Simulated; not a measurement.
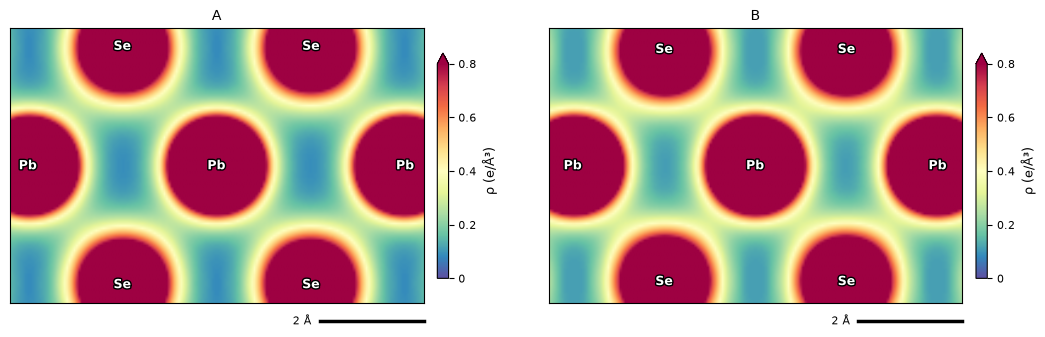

PbSe. The valence pseudo-density of two cells that differ in size and shape, on the (110) plane of each (indices in the axes of the calculation cell), at one length scale and on one colour scale; one has 23.9 and the other 25.4 Å³ an atom.

These are results of DFT PBE+D3(BJ), scalar-relativistic, plane waves, PAW, not measurements.

Question: Which panel shows the smaller cell, and what does the compression change?

Answer: Panel B is the smaller cell, by 6 % in volume. From the larger cell to the smaller, the shortest Pb–Se contact goes from 2.92 to 2.83 Å, and the density at its midpoint from 0.27 to 0.31 e/Å³; the pressure goes from 8 to 14 GPa.

Of two timed runs behind this (PBE+D3(BJ) single point), the shorter needed 5.6 s of wall time and the longer 5.7 s, on one thread of Intel Xeon Platinum 8559C (Emerald Rapids). Shared hosts; development build.
